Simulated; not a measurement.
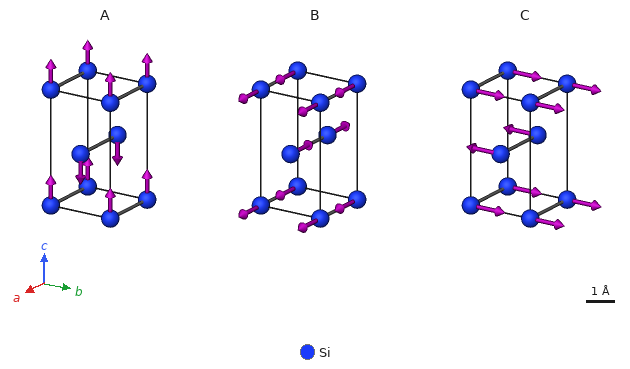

Three modes of a crystal of Si at the zone centre of a doubled cell, in no order. Displacements are drawn as purple arrows; their common scale and sign are arbitrary. The picture is a ball-and-stick view of the cell of the calculation, seen from a free direction.

All numbers below come from DFT LDA, scalar-relativistic, plane waves, PAW. Set-up: plane-wave cutoff 420 eV; k-point mesh 24 × 22 × 14; occupations gaussian; smearing width 0.15 eV; no spin polarisation.

**Order them from the lowest to the highest frequency (imaginary ones first).**

C (119 cm⁻¹), B (140 cm⁻¹), A (299 cm⁻¹). C, non-degenerate: All motion is along b of the drawn cell; atoms of one kind move against one another, with no net shift of their sublattice. B, non-degenerate: All motion is along a of the drawn cell; atoms of one kind move against one another, with no net shift of their sublattice. A, non-degenerate: All motion is along c of the drawn cell; atoms of one kind move against one another, with no net shift of their sublattice. The crystal is metallic in this run.

Cost: the LDA phonon run behind this needed 13 s (wall time) on 2 threads of AMD EPYC 9R45 (Zen 5), with a peak memory of 1.1 GiB. The command was `dft run input.yaml --threads 2 --pin off --max-ram 5120MiB --backend cpu --events-out ev --progress --plain --runs-dir out`. The host was shared with other jobs. The program was a development build.
